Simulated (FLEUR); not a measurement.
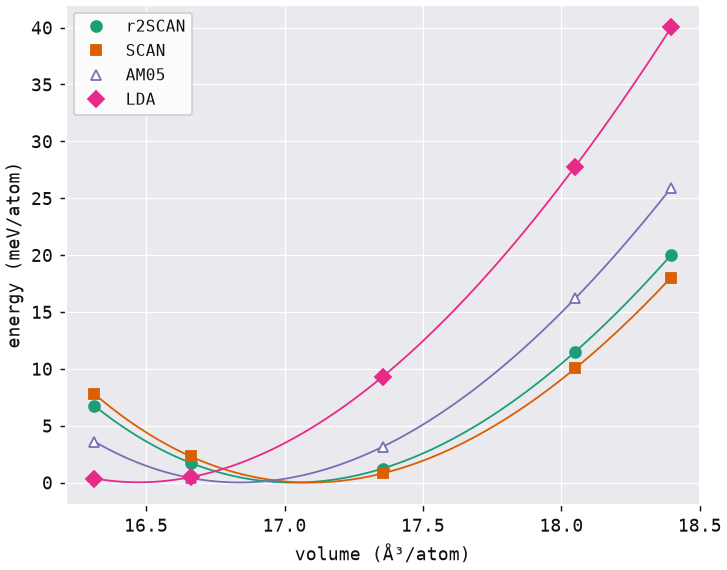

The plot gives the computed energy against volume, with one curve for each functional, for MgSi (space group P4/mmm).

How it was computed, with FLEUR MaX-R8.1 (later development tree): all-electron LAPW DFT, no spin polarisation; energies at scaled volumes of the given cell, shape and fractions fixed, counted from the fit's minimum, third-order Birch-Murnaghan fit. All runs: no spin polarisation.

```csv
setting,value
k mesh,9×9×7
occupations,Fermi–Dirac
smearing width,0.05 eV
potentials,all electron
```

Question: Order the curves by fitted equilibrium volume, smallest first.

Answer: LDA 16.473, AM05 16.838, r2SCAN 17.031, SCAN 17.091 Å³/atom.

Note: the atomic fractions, and in a volume scan the shape, are frozen while scaling, which makes layered, chain and framework solids too stiff.
